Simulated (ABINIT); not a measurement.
# LiMg (Pm-3m) in ABINIT: equation of state

How stiff is LiMg in PBE, and what volume does it want? The cell is scaled to several volumes.

All numbers are computed with ABINIT 10.8.3 (patched build); they aren't measurements. Logs are shortened: lines on timing, memory, paths and dates and some standing lists are left out, and cuts for length are marked. The log counts tension as positive stress, the text compression.

### 1 Starting point

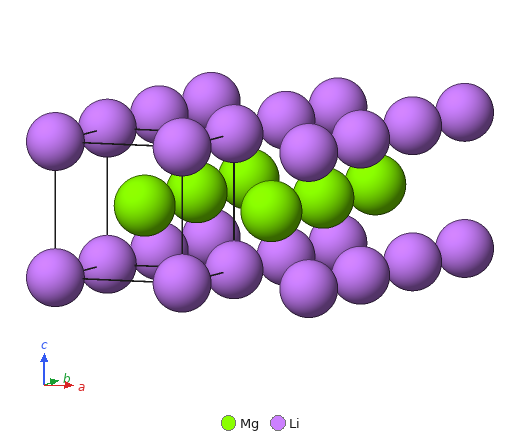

The structure, seen slightly off an axis (magnesium green, lithium purple).

The cell comes from a database or a generator and needn't be the stable form of this composition.

### 2 Equation of state, PBE

File run.abi:

```
ndtset 7
getwfk -1
scalecart1 3*0.9795861087
scalecart2 3*0.9864848297
scalecart3 3*0.9932883884
scalecart4 3*1.0000000000
scalecart5 3*1.0066227096
scalecart6 3*1.0131594038
scalecart7 3*1.0196128224

pp_dirpath "./"
pseudos "Mg.GGA_PBE-JTH.xml, Li.GGA_PBE-JTH.xml"

acell 3*1.0
rprim
     6.4540307663     0.0000000000     0.0000000000
     0.0000000000     6.4540307663     0.0000000000
     0.0000000000     0.0000000000     6.4540307663
ntypat 2
znucl 12 3
natom 2
typat 1 2
xred
     0.5000000000     0.5000000000     0.5000000000
     0.0000000000     0.0000000000     0.0000000000

ecut 517.016339 eV
pawecutdg 38.0

kptopt 1
ngkpt 8 8 8
nshiftk 1
shiftk 0.0 0.0 0.0

ixc 11

nband 11
occopt 3
tsmear 0.05 eV

nstep 100
tolvrs 1.0e-9

iomode 3
prtwf 1
prtden 0
prteig 0
prtebands 0
```

Potentials or basis: JTH PAW PBE v2.0.

Started as:

```console
abinit run.abi > log 2>&1
```

run.abo:

```text
.Version 10.8.3 of ABINIT
 DATASET    1 : space group Pm -3 m (#221); Bravais cP (primitive cubic)
================================================================================
 Values of the parameters that define the memory need for DATASET  1.
     intxc =       0    ionmov =       0      iscf =      17    lmnmax =       9
     lnmax =       5     mgfft =      27  mpssoang =       2    mqgrid =    3001
     natom =       2  nloc_mem =       2    nspden =       1   nspinor =       1
    nsppol =       1      nsym =      48    n1xccc =       1    ntypat =       2
    occopt =       3   xclevel =       2
       mpw =        1016          nfft =       19683          nkpt =          35
 PAW method is used; the additional fine FFT grid is defined by:
   mgfftf=        36    nfftf =     46656
================================================================================
================================================================================
[... 71 lines left out ...]
 DATASET    7 : space group Pm -3 m (#221); Bravais cP (primitive cubic)
================================================================================
 Values of the parameters that define the memory need for DATASET  7.
     intxc =       0    ionmov =       0      iscf =      17    lmnmax =       9
     lnmax =       5     mgfft =      27  mpssoang =       2    mqgrid =    3001
     natom =       2  nloc_mem =       2    nspden =       1   nspinor =       1
    nsppol =       1      nsym =      48    n1xccc =       1    ntypat =       2
    occopt =       3   xclevel =       2
       mpw =        1144          nfft =       19683          nkpt =          35
 PAW method is used; the additional fine FFT grid is defined by:
   mgfftf=        40    nfftf =     64000
================================================================================
================================================================================

--------------------------------------------------------------------------------
------------- Echo of variables that govern the present computation ------------
--------------------------------------------------------------------------------
 -outvars: echo values of preprocessed input variables --------
            acell      1.0000000000E+00  1.0000000000E+00  1.0000000000E+00 Bohr
              amu      2.43050000E+01  6.94100000E+00
             ecut      1.90000000E+01 Hartree
           getwfk          -1
              ixc          11
           jdtset        1    2    3    4    5    6    7
         kptrlatt        8    0    0      0    8    0      0    0    8
          kptrlen1     5.05782311E+01
          kptrlen2     5.09344275E+01
          kptrlen3     5.12857105E+01
          kptrlen4     5.16322461E+01
          kptrlen5     5.19741915E+01
          kptrlen6     5.23116957E+01
          kptrlen7     5.26449002E+01
            natom           2
            nband          11
           ndtset           7
            ngfft          27      27      27
          ngfftdg1         36      36      36
          ngfftdg2         36      36      36
          ngfftdg3         36      36      36
          ngfftdg4         36      36      36
          ngfftdg5         40      40      40
          ngfftdg6         40      40      40
          ngfftdg7         40      40      40
             nkpt          35
            nstep         100
             nsym          48
           ntypat           2
           occopt           3
        pawecutdg      3.80000000E+01 Hartree
         pawxcdev           0
           prtden           0
        prtebands           0
           prteig           0
            rprim1     6.3222788838E+00  0.0000000000E+00  0.0000000000E+00
                       0.0000000000E+00  6.3222788838E+00  0.0000000000E+00
                       0.0000000000E+00  0.0000000000E+00  6.3222788838E+00
            rprim2     6.3668034414E+00  0.0000000000E+00  0.0000000000E+00
                       0.0000000000E+00  6.3668034414E+00  0.0000000000E+00
                       0.0000000000E+00  0.0000000000E+00  6.3668034414E+00
            rprim3     6.4107138185E+00  0.0000000000E+00  0.0000000000E+00
                       0.0000000000E+00  6.4107138185E+00  0.0000000000E+00
[... 25 lines left out ...]
                       0.0000000000E+00  0.0000000000E+00  0.0000000000E+00
           xangst5     1.7189723550E+00  1.7189723550E+00  1.7189723550E+00
                       0.0000000000E+00  0.0000000000E+00  0.0000000000E+00
           xangst6     1.7301348258E+00  1.7301348258E+00  1.7301348258E+00
                       0.0000000000E+00  0.0000000000E+00  0.0000000000E+00
           xangst7     1.7411550900E+00  1.7411550900E+00  1.7411550900E+00
                       0.0000000000E+00  0.0000000000E+00  0.0000000000E+00
            xcart1     3.1611394419E+00  3.1611394419E+00  3.1611394419E+00
                       0.0000000000E+00  0.0000000000E+00  0.0000000000E+00
            xcart2     3.1834017207E+00  3.1834017207E+00  3.1834017207E+00
                       0.0000000000E+00  0.0000000000E+00  0.0000000000E+00
            xcart3     3.2053569093E+00  3.2053569093E+00  3.2053569093E+00
                       0.0000000000E+00  0.0000000000E+00  0.0000000000E+00
            xcart4     3.2270153831E+00  3.2270153831E+00  3.2270153831E+00
                       0.0000000000E+00  0.0000000000E+00  0.0000000000E+00
            xcart5     3.2483869689E+00  3.2483869689E+00  3.2483869689E+00
                       0.0000000000E+00  0.0000000000E+00  0.0000000000E+00
            xcart6     3.2694809816E+00  3.2694809816E+00  3.2694809816E+00
                       0.0000000000E+00  0.0000000000E+00  0.0000000000E+00
            xcart7     3.2903062627E+00  3.2903062627E+00  3.2903062627E+00
                       0.0000000000E+00  0.0000000000E+00  0.0000000000E+00
             xred      5.0000000000E-01  5.0000000000E-01  5.0000000000E-01
                       0.0000000000E+00  0.0000000000E+00  0.0000000000E+00
            znucl       12.00000    3.00000

================================================================================

 chkinp: Checking input parameters for consistency, jdtset=   1.

 chkinp: Checking input parameters for consistency, jdtset=   2.
[... 40 lines left out ...]
 getcut: wavevector=  0.0000  0.0000  0.0000  ngfft=  36  36  36
         ecut(hartree)=     38.000   => boxcut(ratio)=   2.05197

--- Pseudopotential description ------------------------------------------------
- pspini: atom type   1  psp file is ./Mg.GGA_PBE-JTH.xml
 Pseudopotential format is: paw10
 basis_size (lnmax)=  4 (lmn_size=  8), orbitals=   0   0   1   1
 Spheres core radius: rc_sph= 1.90157919
 Shapefunction is SIN type: shapef(r)=[sin(pi*r/rshp)/(pi*r/rshp)]**2
 Radius for shape functions =  1.70710089
 Compensation charge density is not taken into account in XC energy/potential

- pspini: atom type   2  psp file is ./Li.GGA_PBE-JTH.xml
 Pseudopotential format is: paw10
 basis_size (lnmax)=  5 (lmn_size=  9), orbitals=   0   0   0   1   1
 Spheres core radius: rc_sph= 1.60264751
 Shapefunction is BESSEL type: shapef(r,l)=aa(1,l)*jl(q(1,l)*r)+aa(2,l)*jl(q(2,l)*r)
 Radius for shape functions =  1.30023672
 Compensation charge density is not taken into account in XC energy/potential

   2.25199690E+02                                ecore*ucvol(ha*bohr**3)
--------------------------------------------------------------------------------

[... 720 lines left out ...]
 getcut: wavevector=  0.0000  0.0000  0.0000  ngfft=  40  40  40
         ecut(hartree)=     38.000   => boxcut(ratio)=   2.21873

 getcut : COMMENT -
  Note that boxcut > 2.2 ; recall that boxcut=Gcut(box)/Gcut(sphere) = 2
  is sufficient for exact treatment of convolution.
  Such a large boxcut is a waste : you could raise ecut
  e.g. ecut=   46.766431 Hartrees makes boxcut=2

--------------------------------------------------------------------------------

-inwffil : will read wavefunctions from disk file runo_DS4_WFK.nc

================================================================================
[... 174 lines left out ...]
 getcut: wavevector=  0.0000  0.0000  0.0000  ngfft=  40  40  40
         ecut(hartree)=     38.000   => boxcut(ratio)=   2.20442

 getcut : COMMENT -
  Note that boxcut > 2.2 ; recall that boxcut=Gcut(box)/Gcut(sphere) = 2
  is sufficient for exact treatment of convolution.
  Such a large boxcut is a waste : you could raise ecut
  e.g. ecut=   46.164923 Hartrees makes boxcut=2

--------------------------------------------------------------------------------

-inwffil : will read wavefunctions from disk file runo_DS5_WFK.nc

================================================================================
[... 319 lines left out ...]
-Cartesian components of stress tensor (GPa)         [Pressure= -1.4929E+00 GPa]
- sigma(1 1)=  1.49286163E+00  sigma(3 2)=  0.00000000E+00
- sigma(2 2)=  1.49286163E+00  sigma(3 1)=  0.00000000E+00
- sigma(3 3)=  1.49286163E+00  sigma(2 1)=  0.00000000E+00

== END DATASET(S) ==============================================================
================================================================================

 -outvars: echo values of variables after computation  --------
            acell      1.0000000000E+00  1.0000000000E+00  1.0000000000E+00 Bohr
           etotal1    -7.1100138947E+01
           etotal2    -7.1100474738E+01
           etotal3    -7.1100700847E+01
           etotal4    -7.1100824013E+01
           etotal5    -7.1100862868E+01
           etotal6    -7.1100798133E+01
           etotal7    -7.1100644156E+01
            fcart1    -0.0000000000E+00 -0.0000000000E+00 -0.0000000000E+00
                      -0.0000000000E+00 -0.0000000000E+00 -0.0000000000E+00
            fcart2    -0.0000000000E+00 -0.0000000000E+00 -0.0000000000E+00
                      -0.0000000000E+00 -0.0000000000E+00 -0.0000000000E+00
            fcart3    -0.0000000000E+00 -0.0000000000E+00 -0.0000000000E+00
                      -0.0000000000E+00 -0.0000000000E+00 -0.0000000000E+00
            fcart4    -0.0000000000E+00 -0.0000000000E+00 -0.0000000000E+00
                      -0.0000000000E+00 -0.0000000000E+00 -0.0000000000E+00
            fcart5    -0.0000000000E+00 -0.0000000000E+00 -0.0000000000E+00
                      -0.0000000000E+00 -0.0000000000E+00 -0.0000000000E+00
[... 38 lines left out ...]
                       0.0000000000E+00  0.0000000000E+00  0.0000000000E+00
           xangst1     1.6728029520E+00  1.6728029520E+00  1.6728029520E+00
                       0.0000000000E+00  0.0000000000E+00  0.0000000000E+00
           xangst2     1.6845836426E+00  1.6845836426E+00  1.6845836426E+00
                       0.0000000000E+00  0.0000000000E+00  0.0000000000E+00
           xangst3     1.6962018280E+00  1.6962018280E+00  1.6962018280E+00
                       0.0000000000E+00  0.0000000000E+00  0.0000000000E+00
           xangst4     1.7076629988E+00  1.7076629988E+00  1.7076629988E+00
                       0.0000000000E+00  0.0000000000E+00  0.0000000000E+00
           xangst5     1.7189723550E+00  1.7189723550E+00  1.7189723550E+00
                       0.0000000000E+00  0.0000000000E+00  0.0000000000E+00
           xangst6     1.7301348258E+00  1.7301348258E+00  1.7301348258E+00
                       0.0000000000E+00  0.0000000000E+00  0.0000000000E+00
           xangst7     1.7411550900E+00  1.7411550900E+00  1.7411550900E+00
                       0.0000000000E+00  0.0000000000E+00  0.0000000000E+00
             xred      5.0000000000E-01  5.0000000000E-01  5.0000000000E-01
                       0.0000000000E+00  0.0000000000E+00  0.0000000000E+00
 Calculation completed.
```

Wall time 55 s (1 thread of Arm Neoverse V1, shared host); peak memory 0.13 GiB.

What came out:

| Item | Value |
| --- | --- |
| Equilibrium volume | 20.25 Å³/atom (rough: see the caveat) |
| Bulk modulus | 26 GPa (rough) |

Energy against volume, from the lowest point:
```csv
volume (Å³/atom),energy (meV/atom)
18.724,9.85
19.122,5.28
19.521,2.20
19.919,0.53
20.317,0.00
20.716,0.88
21.114,2.98
```

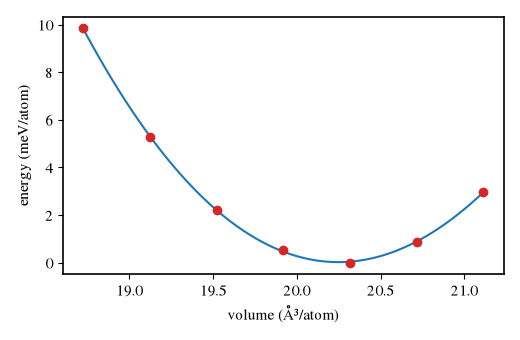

The points and the Birch-Murnaghan fit.

Caveat: pressures at fixed basis lie under the slope of the energies; the fit is doubtful: noisy points or a state that changes with volume.
